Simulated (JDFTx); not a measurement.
## Geometry relaxation of AlNi (part 2 of 2)

Continued. System: AlNi (2 atoms in the cell). Method: Kohn-Sham DFT of a periodic cell, LDA, PseudoDojo-SR-PBE-0.5-standard, spin-polarised (JDFTx 1.7.0 (patched build)); cutoff 1333.36 eV, 4×4×4 k-mesh, fermi-dirac of 0.05 eV, collinear spins. The structure derives from an entry of the Crystallography Open Database.

Geometry of the input (Å; fractional positions):
```
2.8810  0.0000  0.0000
0.0000  2.8810  0.0000
0.0000  0.0000  2.8810
Ni 0.5000  0.5000  0.5000
Al 0.0000  0.0000  0.0000
```

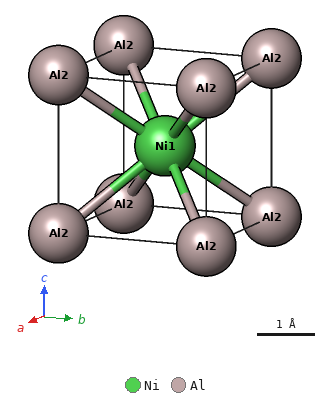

*The geometry at step 2 of the log (ball-and-stick view of the cell of the calculation, seen slightly off an axis; atoms are numbered from 1 in the order of the input).*

Output, continued:
```
#--- Lowdin population analysis ---
# oxidation-state Ni +0.511
# magnetic-moments Ni +0.000
# oxidation-state Al -0.309
# magnetic-moments Al -0.000

-------- Electronic minimization -----------
Will mix electronic density at each iteration.
	FillingsUpdate:  mu: +0.510610515  nElectrons: 21.000000  magneticMoment: [ Abs: 0.00000  Tot: +0.00000 ]
	FillingsUpdate:  mu: +0.530625086  nElectrons: 21.000000  magneticMoment: [ Abs: 0.00000  Tot: +0.00000 ]
SCF: Cycle:  0   F: -166.220902969109744   dF: -3.102e-03   |Residual|: 7.209e-03   |deigs|: 2.360e-03
	FillingsUpdate:  mu: +0.529281244  nElectrons: 21.000000  magneticMoment: [ Abs: 0.00012  Tot: -0.00000 ]
SCF: Cycle:  1   F: -166.220867552559326   dF: +3.542e-05   |Residual|: 1.168e-02   |deigs|: 2.450e-03
	FillingsUpdate:  mu: +0.529885758  nElectrons: 21.000000  magneticMoment: [ Abs: 0.00008  Tot: -0.00000 ]
SCF: Cycle:  2   F: -166.220995429179652   dF: -1.279e-04   |Residual|: 4.060e-03   |deigs|: 1.256e-03
	FillingsUpdate:  mu: +0.530049029  nElectrons: 21.000000  magneticMoment: [ Abs: 0.00016  Tot: -0.00000 ]
SCF: Cycle:  3   F: -166.220999789346450   dF: -4.360e-06   |Residual|: 2.260e-03   |deigs|: 5.518e-04
	FillingsUpdate:  mu: +0.529972908  nElectrons: 21.000000  magneticMoment: [ Abs: 0.00004  Tot: -0.00000 ]
SCF: Cycle:  4   F: -166.221002838687610   dF: -3.049e-06   |Residual|: 6.736e-04   |deigs|: 2.083e-04
	FillingsUpdate:  mu: +0.529914908  nElectrons: 21.000000  magneticMoment: [ Abs: 0.00005  Tot: +0.00000 ]
SCF: Cycle:  5   F: -166.221002627989066   dF: +2.107e-07   |Residual|: 8.463e-04   |deigs|: 1.591e-04
	FillingsUpdate:  mu: +0.529945800  nElectrons: 21.000000  magneticMoment: [ Abs: 0.00001  Tot: -0.00000 ]
SCF: Cycle:  6   F: -166.221003081276848   dF: -4.533e-07   |Residual|: 1.925e-04   |deigs|: 8.303e-05
	FillingsUpdate:  mu: +0.529947867  nElectrons: 21.000000  magneticMoment: [ Abs: 0.00001  Tot: +0.00000 ]
SCF: Cycle:  7   F: -166.221003104381367   dF: -2.310e-08   |Residual|: 9.162e-05   |deigs|: 8.550e-06
	FillingsUpdate:  mu: +0.529949939  nElectrons: 21.000000  magneticMoment: [ Abs: 0.00000  Tot: -0.00000 ]
SCF: Cycle:  8   F: -166.221003113067667   dF: -8.686e-09   |Residual|: 5.876e-06   |deigs|: 8.152e-06
	FillingsUpdate:  mu: +0.529950080  nElectrons: 21.000000  magneticMoment: [ Abs: 0.00000  Tot: -0.00000 ]
SCF: Cycle:  9   F: -166.221003114852721   dF: -1.785e-09   |Residual|: 5.816e-06   |deigs|: 4.825e-06
	FillingsUpdate:  mu: +0.529949787  nElectrons: 21.000000  magneticMoment: [ Abs: 0.00000  Tot: -0.00000 ]
SCF: Cycle: 10   F: -166.221003116086621   dF: -1.234e-09   |Residual|: 1.100e-05   |deigs|: 5.451e-06
	FillingsUpdate:  mu: +0.529949815  nElectrons: 21.000000  magneticMoment: [ Abs: 0.00000  Tot: -0.00000 ]
SCF: Cycle: 11   F: -166.221003116111746   dF: -2.512e-11   |Residual|: 1.450e-05   |deigs|: 4.151e-06
	FillingsUpdate:  mu: +0.529949427  nElectrons: 21.000000  magneticMoment: [ Abs: 0.00000  Tot: -0.00000 ]
SCF: Cycle: 12   F: -166.221003116251381   dF: -1.396e-10   |Residual|: 8.422e-06   |deigs|: 2.446e-05
SCF: Converged (|Delta E|<1.000000e-09 for 2 iters).

Setting wave functions to eigenvectors of Hamiltonian
# Lattice vectors:
R =
[      5.36463            0            0  ]
[            0      5.36463            0  ]
[            0            0      5.36463  ]
unit cell volume = 154.39

# Strain tensor in Cartesian coordinates:
[   -0.0146344            0            0  ]
[            0   -0.0146344            0  ]
[            0            0   -0.0146344  ]

# Stress tensor in Cartesian coordinates [Eh/a0^3]:
[ -2.22995e-06            0            0  ]
[            0 -2.22995e-06            0  ]
[            0            0 -2.22995e-06  ]

# Ionic positions in lattice coordinates:
ion Ni   0.500000000000000   0.500000000000000   0.500000000000000 1
ion Al   0.000000000000000   0.000000000000000  -0.000000000000000 1

# Forces in Cartesian coordinates:
force Ni  -0.000000000000000   0.000000000000000  -0.000000000000000 1
force Al  -0.000000000000000   0.000000000000000   0.000000000000000 1

# Energy components:
   Eewald =      -96.1324171083798973
       EH =       62.8403586710768778
     Eloc =     -168.0053388106834404
      Enl =      -25.8589086910776587
      Exc =      -22.2928036889707251
 Exc_core =        3.6550315561614974
       KE =       79.5734969451139023
-------------------------------------
     Etot =     -166.2205811267594413
       TS =        0.0004219894919384
-------------------------------------
        F =     -166.2210031162513815

LatticeMinimize: Iter:   2  F: -166.221003116251381  |grad|_K:  1.095e-04  alpha:  1.000e+00  linmin:  1.000e+00

#--- Lowdin population analysis ---
# oxidation-state Ni +0.509
# magnetic-moments Ni -0.000
# oxidation-state Al -0.307
# magnetic-moments Al -0.000

-------- Electronic minimization -----------
Will mix electronic density at each iteration.
	FillingsUpdate:  mu: +0.529949427  nElectrons: 21.000000  magneticMoment: [ Abs: 0.00000  Tot: -0.00000 ]
	FillingsUpdate:  mu: +0.529728966  nElectrons: 21.000000  magneticMoment: [ Abs: 0.00000  Tot: -0.00000 ]
SCF: Cycle:  0   F: -166.221003112727630   dF: -3.614e-07   |Residual|: 1.165e-04   |deigs|: 7.482e-06
	FillingsUpdate:  mu: +0.529751848  nElectrons: 21.000000  magneticMoment: [ Abs: 0.00000  Tot: -0.00000 ]
SCF: Cycle:  1   F: -166.221003104127732   dF: +8.600e-09   |Residual|: 1.935e-04   |deigs|: 4.358e-05
	FillingsUpdate:  mu: +0.529740737  nElectrons: 21.000000  magneticMoment: [ Abs: 0.00000  Tot: +0.00000 ]
SCF: Cycle:  2   F: -166.221003143770218   dF: -3.964e-08   |Residual|: 6.375e-05   |deigs|: 2.250e-05
	FillingsUpdate:  mu: +0.529738605  nElectrons: 21.000000  magneticMoment: [ Abs: 0.00000  Tot: +0.00000 ]
SCF: Cycle:  3   F: -166.221003145803280   dF: -2.033e-09   |Residual|: 1.171e-05   |deigs|: 6.866e-06
	FillingsUpdate:  mu: +0.529738988  nElectrons: 21.000000  magneticMoment: [ Abs: 0.00000  Tot: +0.00000 ]
SCF: Cycle:  4   F: -166.221003145945161   dF: -1.419e-10   |Residual|: 7.052e-06   |deigs|: 1.088e-06
	FillingsUpdate:  mu: +0.529739350  nElectrons: 21.000000  magneticMoment: [ Abs: 0.00000  Tot: +0.00000 ]
SCF: Cycle:  5   F: -166.221003145967558   dF: -2.240e-11   |Residual|: 2.884e-06   |deigs|: 1.235e-06
SCF: Converged (|Delta E|<1.000000e-09 for 2 iters).

Setting wave functions to eigenvectors of Hamiltonian
# Lattice vectors:
R =
[      5.36523            0            0  ]
[            0      5.36523            0  ]
[            0            0      5.36523  ]
unit cell volume = 154.442

# Strain tensor in Cartesian coordinates:
[    -0.014523            0            0  ]
[            0    -0.014523            0  ]
[            0            0    -0.014523  ]

# Stress tensor in Cartesian coordinates [Eh/a0^3]:
[  3.74869e-07            0            0  ]
[            0  3.74869e-07            0  ]
[            0            0  3.74869e-07  ]

# Ionic positions in lattice coordinates:
ion Ni   0.500000000000000   0.500000000000000   0.500000000000000 1
ion Al   0.000000000000000   0.000000000000000  -0.000000000000000 1

# Forces in Cartesian coordinates:
force Ni   0.000000000000000  -0.000000000000000   0.000000000000000 1
force Al  -0.000000000000000  -0.000000000000000  -0.000000000000000 1

# Energy components:
   Eewald =      -96.1215567487507627
       EH =       62.8473365711026162
     Eloc =     -168.0228999715205020
      Enl =      -25.8591288227726821
      Exc =      -22.2925757611656259
 Exc_core =        3.6550315510353855
       KE =       79.5732119012318009
-------------------------------------
     Etot =     -166.2205812808397809
       TS =        0.0004218651277774
-------------------------------------
        F =     -166.2210031459675577

LatticeMinimize: Iter:   3  F: -166.221003145967558  |grad|_K:  1.842e-05  alpha:  1.000e+00  linmin:  1.000e+00

#--- Lowdin population analysis ---
# oxidation-state Ni +0.509
# magnetic-moments Ni +0.000
# oxidation-state Al -0.307
# magnetic-moments Al -0.000

-------- Electronic minimization -----------
Will mix electronic density at each iteration.
	FillingsUpdate:  mu: +0.529739350  nElectrons: 21.000000  magneticMoment: [ Abs: 0.00000  Tot: -0.00000 ]
	FillingsUpdate:  mu: +0.529767562  nElectrons: 21.000000  magneticMoment: [ Abs: 0.00000  Tot: -0.00000 ]
SCF: Cycle:  0   F: -166.221003145513976   dF: -3.974e-09   |Residual|: 6.410e-06   |deigs|: 3.343e-07
	FillingsUpdate:  mu: +0.529766318  nElectrons: 21.000000  magneticMoment: [ Abs: 0.00000  Tot: -0.00000 ]
SCF: Cycle:  1   F: -166.221003148284723   dF: -2.771e-09   |Residual|: 1.769e-05   |deigs|: 2.424e-06
	FillingsUpdate:  mu: +0.529766866  nElectrons: 21.000000  magneticMoment: [ Abs: 0.00000  Tot: -0.00000 ]
SCF: Cycle:  2   F: -166.221003148466821   dF: -1.821e-10   |Residual|: 1.190e-05   |deigs|: 1.230e-06
	FillingsUpdate:  mu: +0.529766762  nElectrons: 21.000000  magneticMoment: [ Abs: 0.00000  Tot: -0.00000 ]
SCF: Cycle:  3   F: -166.221003148409039   dF: +5.778e-11   |Residual|: 1.752e-05   |deigs|: 6.338e-07
	FillingsUpdate:  mu: +0.529767253  nElectrons: 21.000000  magneticMoment: [ Abs: 0.00000  Tot: -0.00000 ]
SCF: Cycle:  4   F: -166.221003148530826   dF: -1.218e-10   |Residual|: 2.396e-06   |deigs|: 1.891e-06
	FillingsUpdate:  mu: +0.529767249  nElectrons: 21.000000  magneticMoment: [ Abs: 0.00000  Tot: -0.00000 ]
SCF: Cycle:  5   F: -166.221003148532759   dF: -1.933e-12   |Residual|: 2.250e-06   |deigs|: 4.402e-07
SCF: Converged (|Delta E|<1.000000e-09 for 2 iters).

Setting wave functions to eigenvectors of Hamiltonian
# Lattice vectors:
R =
[      5.36515            0            0  ]
[            0      5.36515            0  ]
[            0            0      5.36515  ]
unit cell volume = 154.435

# Strain tensor in Cartesian coordinates:
[   -0.0145379            0            0  ]
[            0   -0.0145379            0  ]
[            0            0   -0.0145379  ]

# Stress tensor in Cartesian coordinates [Eh/a0^3]:
[  1.55662e-07            0            0  ]
[            0  1.55662e-07            0  ]
[            0            0  1.55662e-07  ]

# Ionic positions in lattice coordinates:
ion Ni   0.500000000000000   0.500000000000000   0.500000000000000 1
ion Al   0.000000000000000   0.000000000000000  -0.000000000000000 1

# Forces in Cartesian coordinates:
force Ni  -0.000000000000000   0.000000000000000  -0.000000000000000 1
force Al  -0.000000000000000   0.000000000000000  -0.000000000000000 1

# Energy components:
   Eewald =      -96.1230031296572633
       EH =       62.8464390993498156
     Eloc =     -168.0206061496393488
      Enl =      -25.8591131907506622
      Exc =      -22.2926098192460174
 Exc_core =        3.6550315517177445
       KE =       79.5732803697821254
-------------------------------------
     Etot =     -166.2205812684435955
       TS =        0.0004218800891519
-------------------------------------
        F =     -166.2210031485327590

LatticeMinimize: Iter:   4  F: -166.221003148532759  |grad|_K:  7.648e-06  alpha:  1.000e+00  linmin: -1.000e+00
LatticeMinimize: Converged (|Delta F|<1.000000e-06 for 2 iters).

#--- Lowdin population analysis ---
# oxidation-state Ni +0.509
# magnetic-moments Ni +0.000
# oxidation-state Al -0.307
# magnetic-moments Al -0.000

Dumping 'run.eigStats' ...
	eMin: -3.256916 at state 0 ( [ +0.000000 +0.000000 +0.000000 ] spin 1 )
	HOMO: +0.527646 at state 8 ( [ +0.250000 +0.500000 +0.500000 ] spin 1 )
	mu  : +0.529767
	LUMO: +0.575207 at state 11 ( [ +0.000000 +0.000000 +0.250000 ] spin -1 )
	eMax: +1.330281 at state 0 ( [ +0.000000 +0.000000 +0.000000 ] spin 1 )
	HOMO-LUMO gap: +0.047561
	Optical gap  : +0.073162 at state 8 ( [ +0.250000 +0.500000 +0.500000 ] spin 1 )
Done!
```

Trajectory as extended XYZ (Å, eV, eV/Å), 5 frames, from step=0 to step=4:
```
2
Lattice="2.8810 0.0000 0.0000 0.0000 2.8810 0.0000 0.0000 0.0000 2.8810" Properties=species:S:1:pos:R:3:forces:R:3 step=0 energy=-4523.07893
Ni    1.4405    1.4405    1.4405    0.0000   0.0000   0.0000
Al    0.0000    0.0000    0.0000    0.0000   0.0000   0.0000
2
Lattice="2.8690 0.0000 0.0000 0.0000 2.8690 0.0000 0.0000 0.0000 2.8690" Properties=species:S:1:pos:R:3:forces:R:3 step=1 energy=-4523.09100
Ni    1.4345    1.4345    1.4345    0.0000   0.0000   0.0000
Al    0.0000    0.0000    0.0000    0.0000   0.0000   0.0000
2
Lattice="2.8388 0.0000 0.0000 0.0000 2.8388 0.0000 0.0000 0.0000 2.8388" Properties=species:S:1:pos:R:3:forces:R:3 step=2 energy=-4523.10392
Ni    1.4194    1.4194    1.4194    0.0000   0.0000   0.0000
Al    0.0000    0.0000    0.0000    0.0000   0.0000   0.0000
2
Lattice="2.8392 0.0000 0.0000 0.0000 2.8392 0.0000 0.0000 0.0000 2.8392" Properties=species:S:1:pos:R:3:forces:R:3 step=3 energy=-4523.10392
Ni    1.4196    1.4196    1.4196    0.0000   0.0000   0.0000
Al    0.0000    0.0000    0.0000    0.0000   0.0000   0.0000
2
Lattice="2.8391 0.0000 0.0000 0.0000 2.8391 0.0000 0.0000 0.0000 2.8391" Properties=species:S:1:pos:R:3:forces:R:3 step=4 energy=-4523.10392
Ni    1.4196    1.4196    1.4196    0.0000   0.0000   0.0000
Al    0.0000    0.0000    0.0000    0.0000   0.0000   0.0000
```

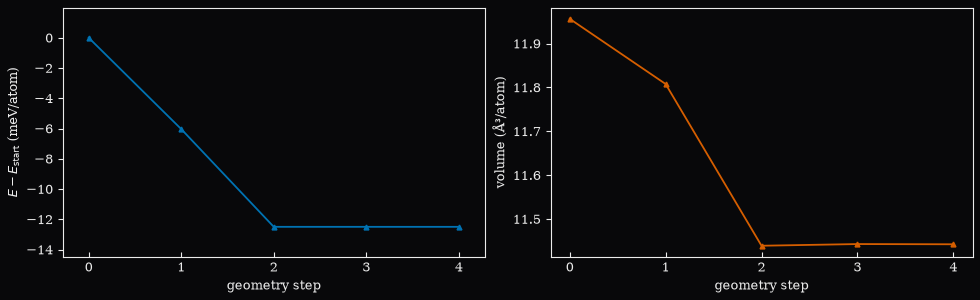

*Progress of the relaxation, step by step (steps are counted from 0).*

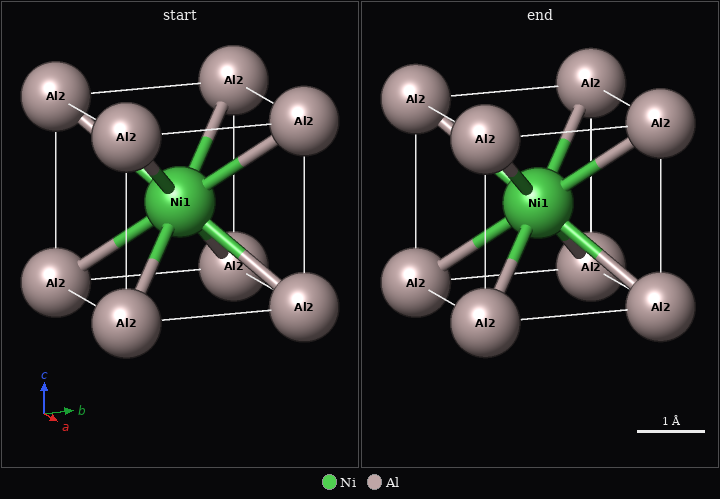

*Before (left) and after (right) the relaxation, at one scale (ball-and-stick view of the cell of the calculation, seen slightly off an axis).*

The energy falls by 12.5 meV per atom in 4 geometry steps. All forces vanish by symmetry, so only the cell relaxes. No atom moves by more than 0.005 Å relative to the cell. The volume changes by −4.3 %, with a = b = c 2.881 → 2.839 Å (−1.5 %). Among the contacts that change: Ni1–Al2 2.495 → 2.459 Å. The space group stays Pm-3m (No. 221). (Atoms are counted from 1 in the order of the input.)

Results in brief:

- outcome: converged
- space group (tolerance 0.01 Å): Pm-3m (221)
- electrons treated: 21
- free energy: −4523.1039 eV
- Fermi energy: 14.416 eV
- gap on the k-point mesh: none (metallic)
- net moment of the cell: 0.00 μB
- integrated absolute moment: 0.00 μB
- pressure: 0.00 GPa
- final volume: 22.88 Å³
- largest force (length of the vector) at the end: under 0.001 eV/Å
- final cell: a = 2.839 Å, b = 2.839 Å, c = 2.839 Å, α = 90.00°, β = 90.00°, γ = 90.00°
- hardware: 1 thread of Intel Xeon (Granite Rapids), 192 GiB of memory available, shared host

Remarks:

Notes on the run: WARNING: this pseudopotential is for another kind of functional than that of the calculation, 'lda-PW'. Points of doubt noted for this run: coarse mesh. The k-point mesh may be coarse for a cell of this size, so the results may not be converged.
